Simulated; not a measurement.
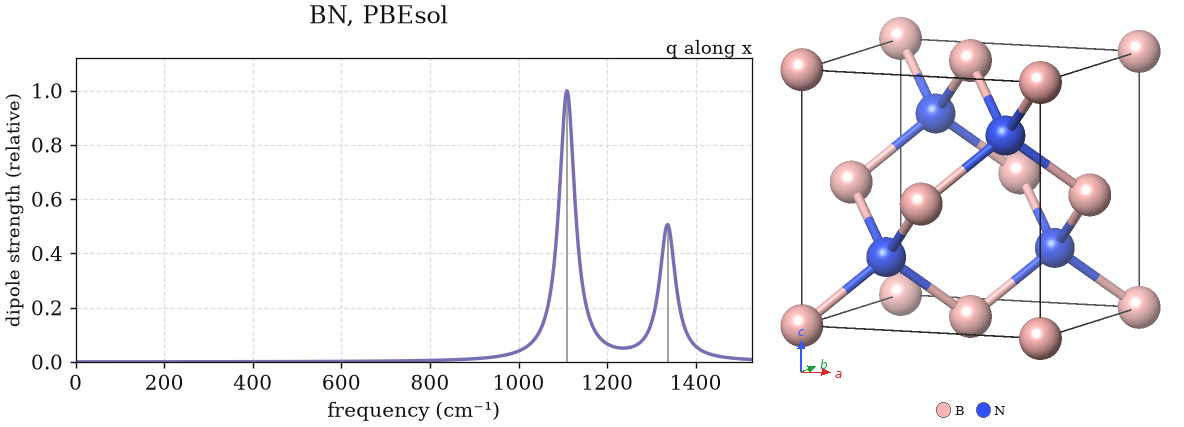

Polar optical modes, transverse and longitudinal, approaching the zone centre along x for BN, space group F-43m (No. 216). Lines are broadened by Lorentzians of 44 cm⁻¹ full width; the spectrum is scaled to its strongest line. The conventional cell is drawn beside the plot.

The transverse (TO, twofold) lines lie at 1109.4 and the longitudinal (LO) ones at 1336.5 cm⁻¹, the same along x, y and z by the cubic symmetry.

Calculation: optical phonons of an insulator on the approach to the zone centre along x, y and z with the field of polar modes, imaginary frequencies are negative; plane waves with PAW datasets. Level: PBEsol, no spin polarisation.

```
    setting     value
wave cutoff    420 eV
     k mesh  12×12×12
occupations     fixed
   pressure    20 GPa
```

Starting cell:
```yaml
crystal:
  lattice:
    - [0.00000, 1.77449, 1.77449]
    - [1.77449, 0.00000, 1.77449]
    - [1.77449, 1.77449, 0.00000]
  atoms:
    - { symbol: B, position: [0.00000, 0.00000, 0.00000] }
    - { symbol: N, position: [0.75000, 0.75000, 0.75000] }
```

Run time: the PBEsol phonon run behind this took 13 s (wall time) on one thread of Arm Neoverse V1, with a peak memory of 0.36 GiB. Command: `dft run input.yaml --threads 1 --pin off --max-ram 3072MiB --backend cpu --events-out ev --progress --plain --runs-dir out`. The host was shared, so the time is rough. The program was a development build.
